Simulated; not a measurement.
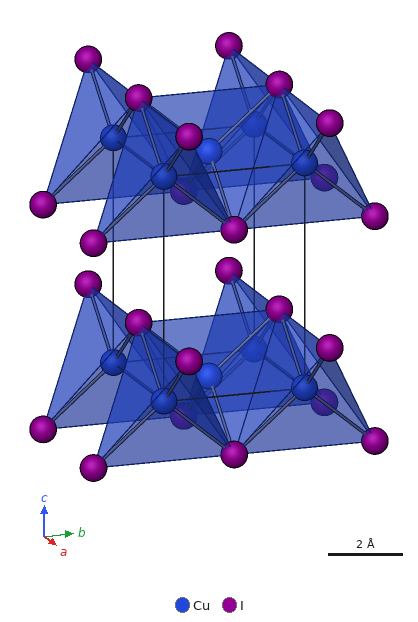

Fig. 1: The input geometry (polyhedral view of the cell of the calculation, seen slightly off an axis; polyhedra are completed across the faces of the cell).

**Run report: CuI, band-structure calculation (part 1 of 2)**

The run: band-structure calculation of CuI (4 atoms in the cell). Method and program: DFT, HSE06, plane waves, PAW, no spin polarisation (unnamed code).

The structure derives from a Materials Project entry. The geometry comes from this level: r2scan-rvv10 (a point of a series of strains). It belongs to a series of runs on one base structure; here: uniaxial_x strain +1.2%.

Input:
```yaml
crystal:
  lattice:
    - [4.1053934722, 0.0, 0.0]
    - [0.0, 4.0551101069, 0.0]
    - [0.0, 0.0, 6.3456837528]
  atoms:
    - { symbol: Cu, position: [0.5, 0.5, -0.0021961599] }
    - { symbol: Cu, position: [0.0, 0.0, 0.0021961599] }
    - { symbol: I, position: [0.5, 0.0, 0.2650469183] }
    - { symbol: I, position: [0.0, 0.5, 0.7349530817] }
kpoints:
  mp_grid: { grid: [4, 4, 4] }
  band_path:
    path:
      - [0.0, 0.0, 0.0]
      - [0.0, 0.5, 0.0]
      - [0.5, 0.5, 0.0]
      - [0.0, 0.0, 0.5]
      - [0.0, 0.5, 0.5]
      - [0.5, 0.5, 0.5]
    npoints: 1
hamiltonian:
  xc: hse06
scf:
  occupations: { method: fixed }
  n_extra_bands: 5
output:
  forces: true
  stress: true
  eigenvalues: true
```

Launch command:
```bash
dft run input.yaml --threads 4 --pin off --max-ram 4608MiB --backend cpu --events-out ev --progress --plain --runs-dir out
```

What the program printed:
```
Warning: output.stress: scf.convergence.dr2_threshold = 1e-7 eV (the SCF's general default) is looser than the 4e-10 eV advised for a printed stress (1e-10 eV for each atom of the cell: 4). What an SCF threshold leaves in a stress goes as its square root, and in the free energy as the threshold itself, and one threshold admits the most on a small cell: of the crystals measured, under no hybrid functional and no lock of the moments, on runs that ended without the residual-converged pass, on stresses that held no estimate of that error, the worst erred by over 100 MPa in a component at 1e-7 eV an atom and by under 5 at 1e-10. Set scf.convergence.dr2_threshold to 4e-10 eV or tighter. The threshold is an SCF's pass mark: one that does not reach it within its budget of iterations ends unconverged, or closes short of it on a stop that the run arms, and scf.convergence.dr2_threshold's page says what that costs each kind of run
Warning: output.stress: scf.exx.energy_threshold = 1e-6 eV is looser than the 4e-8 eV advised for a stress under a hybrid functional (1e-8 eV for each atom of the cell: 4). Every SCF of the exchange loop can meet its threshold on dr2 while the loop round them stops early: no threshold on dr2 bounds what that leaves in the stress. Set scf.exx.energy_threshold to 4e-8 eV or tighter. The threshold is the loop's pass mark: a loop that does not reach it within its budget of cycles ends unconverged, and scf.exx.energy_threshold's page has the law
scf.n_extra_bands = 5 over 36 filled bands (N_el = 72.0): the run solves 41 bands
Engine: dft, x86_64-unknown-linux-gnu
Pseudopotentials: kind: paw
Pseudopotential: Cu, paw, valence charge 19, recommended cutoff 420 eV (normal), Cu.paw
Pseudopotential: I, paw, valence charge 17, recommended cutoff 420 eV (normal), I.paw
Functional definition: HSE06
  parameter a = 0.25
  parameter omega = 0.11/bohr
  exchange = pbe_x - a*pbe_x_sr(omega) + a*exact_x_sr(omega)
  correlation = pbe_c
davidson cushion auto → on  (no smearing: the cushion is to keep the highest requested band from converging to the state above it; pin scf.eigensolver.cushion to override)
Crystal: 4 atoms, lattice volume = 105.642 Å³
Basis set: ecut = 420 eV, 2081 PW (Γ), exchange–correlation on 60×60×90 points (8 copies of the dense FFT grid, shifted against one another)
Bands: 41, of which v1, the nominal top of the filled ones, is band 36 counted from 1 (35 counted from 0)
Symmetry: 8 space group operations
Space group: Pmmn (ITA 59), of the structure as read, at distance tolerance 4.7e-5 Å
k-points: 27 of 64
Non-local potential: Cu, projectors of the file, l = 0: 3, l = 1: 2, l = 2: 3, l = 3: 1
Non-local potential: I, projectors of the file, l = 0: 2, l = 1: 2, l = 2: 2, l = 3: 2
PAW form: soft (Blöchl's): semilocal exchange-correlation on the pseudo side does not see the compensation charge
PAW frozen core: Cu, regenerated for the run's functional, and the local potential with it (the file was generated under x = pbe(κ = 0.804, μ = 0.2195149727645171), c = pbe(β = 0.06672455060314922))
PAW frozen core: I, regenerated for the run's functional, and the local potential with it (the file was generated under x = pbe(κ = 0.804, μ = 0.2195149727645171), c = pbe(β = 0.06672455060314922))
PAW one-centre angular grid: Cu, 590 points (default); XC on 64 Gauss nodes
PAW one-centre angular grid: I, 590 points (default); XC on 96 Gauss nodes
Initial density: superposition of atomic densities (neutral atoms: chi_scale 0, normalization atom), corrected by the library's trained network
Initial wavefunctions: pseudopotential atomic-orbital guess
Functional: x = pbe(κ = 0.804, μ = 0.2195149727645171), c = pbe(β = 0.06672455060314922), warm-up for x = pbe(κ = 0.804, μ = 0.2195149727645171) + 0.25 (exact − pbe) at short range (hse, ω = 0.20786987370883472 Å⁻¹), c = pbe(β = 0.06672455060314922); HSE06 as pw.x's `hse` composes it (authors' and Libxc's form: `xc: wpbeh`)
SCF iter   1: F=—  HF=-28276.637113 eV  |F-HF|=—  |Δ(HF+E_count)|=         —  Δρ=2.21e-3  dr2=7.02e-3  ethr=1.77e-3  ⟨swp⟩=8.6  Hψ=4875  notcnv=0
preconditioner: auto → none  [insulator: Δε(μ)=1.558 eV  Ē_g=8.092 eV  n_scr=36 (ndim 8)  ℏωp=21.7 eV  f_vac=0.175]
SCF iter   2: F=—  HF=-28276.640765 eV  |F-HF|=—  |Δ(HF+E_count)|=   3.65e-3  Δρ=3.97e-3  dr2=1.61e-2  ethr=9.74e-6  ⟨swp⟩=5.0  Hψ=3912  notcnv=0  defer=1
iter 3 solved again at ethr=3.92e-7 eV; its pass at ethr=9.74e-6 eV (dr2=2.82e-4 eV) is discarded
SCF iter   3: F=—  HF=-28276.637530 eV  |F-HF|=—  |Δ(HF+E_count)|=   3.24e-3  Δρ=6.87e-4  dr2=2.83e-4  ethr=3.92e-7  ⟨swp⟩=3.0  Hψ=5518  notcnv=0
SCF iter   4: F=-28276.637623 eV  HF=-28276.637597 eV  |F-HF|=2.59e-5  |Δ(HF+E_count)|=   6.75e-5  Δρ=2.15e-4  dr2=3.59e-5  ethr=3.92e-7  ⟨swp⟩=3.2  Hψ=3024  notcnv=0
SCF 1 stopped early in 4 iterations: F = -28276.637623 eV  dr2 = 3.59e-5
  greatest PAW one-centre occupation: 1.000 electrons in one spin orbital (limit 2), on the Cu atom at site 1 (counted from 0), in its partial waves of l = 0
Initial density: handed on by an earlier stage of this run
Initial wavefunctions: those handed on with the density
Functional: x = pbe(κ = 0.804, μ = 0.2195149727645171) + 0.25 (exact − pbe) at short range (hse, ω = 0.20786987370883472 Å⁻¹), c = pbe(β = 0.06672455060314922); HSE06 as pw.x's `hse` composes it (authors' and Libxc's form: `xc: wpbeh`)
Exchange kernel: α = 0.2500, screened, ω = 0.2079 Å⁻¹, Wigner–Seitz truncation, v(0) = 1039.9269 eV·Å³, q-mesh 4×4×4, nearest image of the exchange supercell L = 16.22 Å, pair-density grid 20×20×30, without the augmentation charges, whose exchange is taken in its separable form by FFT convolution over the k-point mesh (sized by the pseudopotential files, 30×30×45 at the most), smooth part of the exact exchange by density-matrix convolution
Frozen-core exchange: fock
SCF iter   1: F=—  HF=-28284.891535 eV  |F-HF|=—  |Δ(HF+E_count)|=         —  Δρ=3.33e-2  dr2=7.97e-1  ethr=4.99e-7  ⟨swp⟩=7.5  Hψ=5920  notcnv=0
preconditioner: auto → none  [insulator: Δε(μ)=3.089 eV  Ē_g=10.247 eV  n_scr=36 (ndim 8)  ℏωp=21.7 eV  f_vac=0.176]
SCF iter   2: F=—  HF=-28284.924926 eV  |F-HF|=—  |Δ(HF+E_count)|=   3.34e-2  Δρ=2.87e-2  dr2=6.87e-1  ethr=4.99e-7  ⟨swp⟩=7.0  Hψ=5987  notcnv=0
SCF iter   3: F=—  HF=-28284.728020 eV  |F-HF|=—  |Δ(HF+E_count)|=   1.97e-1  Δρ=6.06e-3  dr2=3.16e-2  ethr=4.99e-7  ⟨swp⟩=6.2  Hψ=5514  notcnv=0
SCF iter   4: F=—  HF=-28284.755605 eV  |F-HF|=—  |Δ(HF+E_count)|=   2.76e-2  Δρ=4.56e-3  dr2=1.58e-2  ethr=4.99e-7  ⟨swp⟩=5.1  Hψ=4725  notcnv=0  defer=1
SCF iter   5: F=—  HF=-28284.751919 eV  |F-HF|=—  |Δ(HF+E_count)|=   3.69e-3  Δρ=3.15e-4  dr2=1.64e-4  ethr=4.99e-7  ⟨swp⟩=4.2  Hψ=4326  notcnv=0
SCF iter   6: F=—  HF=-28284.752524 eV  |F-HF|=—  |Δ(HF+E_count)|=   6.05e-4  Δρ=3.01e-4  dr2=1.42e-4  ethr=1.17e-7  ⟨swp⟩=4.2  Hψ=3299  notcnv=0
SCF iter   7: F=-28284.752482 eV  HF=-28284.752485 eV  |F-HF|=2.83e-6  |Δ(HF+E_count)|=   3.90e-5  Δρ=6.16e-5  dr2=8.06e-6  ethr=1.17e-7  ⟨swp⟩=3.2  Hψ=2866  notcnv=0
SCF 2 stopped early in 7 iterations: F = -28284.752482 eV  dr2 = 8.06e-6
  Residual-converged pass: ⟨swp⟩=4.0  Hψ=3851  notcnv=0  max |occ|·‖R‖ = 6.1e-6 eV (tolerance 6.7e-6 eV)  dr2=8.11e-6  dr2_onsite=8.22e-7  max |Δocc| = 0.0e0
  greatest PAW one-centre occupation: 1.000 electrons in one spin orbital (limit 2), on the Cu atom at site 1 (counted from 0), in its partial waves of l = 1
hybrid outer 1: dexx = +3.296e-2 eV, tail = 2.31e-4 eV
Exchange kernel: α = 0.2500, screened, ω = 0.2079 Å⁻¹, Wigner–Seitz truncation, v(0) = 1039.9269 eV·Å³, q-mesh 4×4×4, nearest image of the exchange supercell L = 16.22 Å, pair-density grid 20×20×30, without the augmentation charges, whose exchange is taken in its separable form by FFT convolution over the k-point mesh (sized by the pseudopotential files, 30×30×45 at the most), smooth part of the exact exchange by density-matrix convolution
Frozen-core exchange: fock
SCF iter   1: F=—  HF=-28284.752206 eV  |F-HF|=—  |Δ(HF+E_count)|=         —  Δρ=8.44e-5  dr2=3.83e-6  ethr=1.60e-6  ⟨swp⟩=3.0  Hψ=2600  notcnv=0
preconditioner: auto → none  [insulator: Δε(μ)=2.904 eV  Ē_g=9.916 eV  n_scr=36 (ndim 8)  ℏωp=21.7 eV  f_vac=0.181]
SCF iter   2: F=—  HF=-28284.752208 eV  |F-HF|=—  |Δ(HF+E_count)|=   2.58e-6  Δρ=3.34e-5  dr2=9.33e-7  ethr=4.91e-9  ⟨swp⟩=4.1  Hψ=4165  notcnv=0
SCF iter   3: F=—  HF=-28284.752208 eV  |F-HF|=—  |Δ(HF+E_count)|=   8.58e-9  Δρ=1.50e-5  dr2=4.68e-7  ethr=8.81e-10  ⟨swp⟩=3.5  Hψ=2893  notcnv=0
SCF iter   4: F=—  HF=-28284.752210 eV  |F-HF|=—  |Δ(HF+E_count)|=   1.40e-6  Δρ=5.18e-6  dr2=9.73e-8  ethr=3.22e-10  ⟨swp⟩=4.9  Hψ=3413  notcnv=0
SCF iter   5: F=—  HF=-28284.752210 eV  |F-HF|=—  |Δ(HF+E_count)|=   2.18e-8  Δρ=1.64e-6  dr2=1.12e-8  ethr=1.13e-10  ⟨swp⟩=3.0  Hψ=2596  notcnv=0
SCF iter   6: F=—  HF=-28284.752210 eV  |F-HF|=—  |Δ(HF+E_count)|=   2.76e-8  Δρ=3.32e-6  dr2=6.36e-9  ethr=1.12e-11  ⟨swp⟩=4.8  Hψ=3476  notcnv=0  defer=2
SCF iter   7: F=-28284.752210 eV  HF=-28284.752210 eV  |F-HF|=2.73e-10  |Δ(HF+E_count)|=   2.26e-9  Δρ=6.06e-7  dr2=4.00e-10  ethr=8.51e-12  ⟨swp⟩=3.0  Hψ=2825  notcnv=0
SCF 3 converged in 7 iterations: F = -28284.752210 eV  dr2 = 4.00e-10
  Residual-converged pass: ⟨swp⟩=3.0  Hψ=3085  notcnv=0  max |occ|·‖R‖ = 6.2e-7 eV (tolerance 6.3e-7 eV)  dr2=3.87e-10  dr2_onsite=9.65e-11  max |Δocc| = 0.0e0
hybrid outer 2: dexx = +1.783e-6 eV, tail = 1.36e-7 eV, Δε = 9.69e-3 eV (about 3.67e-4 eV left of the loop's levels), ΔF = 5.66e-3 eV/Å (tail 1.51e-3)
Exchange kernel: α = 0.2500, screened, ω = 0.2079 Å⁻¹, Wigner–Seitz truncation, v(0) = 1039.9269 eV·Å³, q-mesh 4×4×4, nearest image of the exchange supercell L = 16.22 Å, pair-density grid 20×20×30, without the augmentation charges, whose exchange is taken in its separable form by FFT convolution over the k-point mesh (sized by the pseudopotential files, 30×30×45 at the most), smooth part of the exact exchange by density-matrix convolution
Frozen-core exchange: fock
SCF iter   1: F=—  HF=-28284.752210 eV  |F-HF|=—  |Δ(HF+E_count)|=         —  Δρ=4.21e-6  dr2=1.36e-8  ethr=9.43e-10  ⟨swp⟩=3.8  Hψ=2578  notcnv=0
preconditioner: auto → none  [insulator: Δε(μ)=2.904 eV  Ē_g=9.917 eV  n_scr=36 (ndim 8)  ℏωp=21.7 eV  f_vac=0.181]
SCF iter   2: F=-28284.752210 eV  HF=-28284.752210 eV  |F-HF|=2.40e-10  |Δ(HF+E_count)|=   2.20e-9  Δρ=5.81e-7  dr2=6.48e-10  ethr=1.66e-11  ⟨swp⟩=3.6  Hψ=3038  notcnv=0
SCF 4 converged in 2 iterations: F = -28284.752210 eV  dr2 = 6.48e-10
  Residual-converged pass: ⟨swp⟩=3.0  Hψ=3037  notcnv=0  max |occ|·‖R‖ = 9.7e-7 eV (tolerance 1.1e-6 eV)  dr2=6.81e-10  dr2_onsite=7.53e-10  max |Δocc| = 0.0e0
```

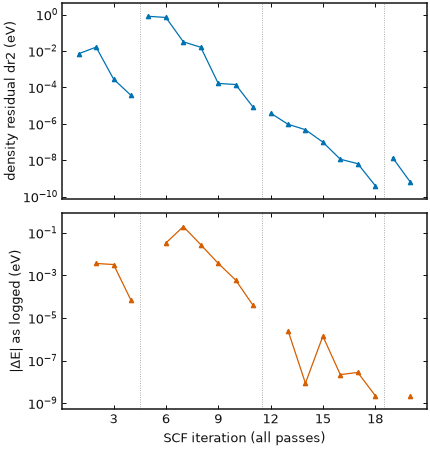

Fig. 2: Convergence of the self-consistent field: density residual dr2 and size of the energy change against the SCF iteration. The run starts with a semilocal functional; after that each stretch between dotted lines is one SCF of the hybrid functional between two exact rebuilds of the exchange operator by the outer loop. Early passes are stopped at a loose threshold. The passes take 4, 7, 7 and 2 iterations.

Timing: the HSE06 single point behind this (4 atoms in its input) needed 95 s on 4 threads of Intel Xeon Platinum 8259CL (Skylake/Cascade Lake), with a peak memory of 2.6 GiB. The host was shared, so the time is rough. The unnamed code was a development build.
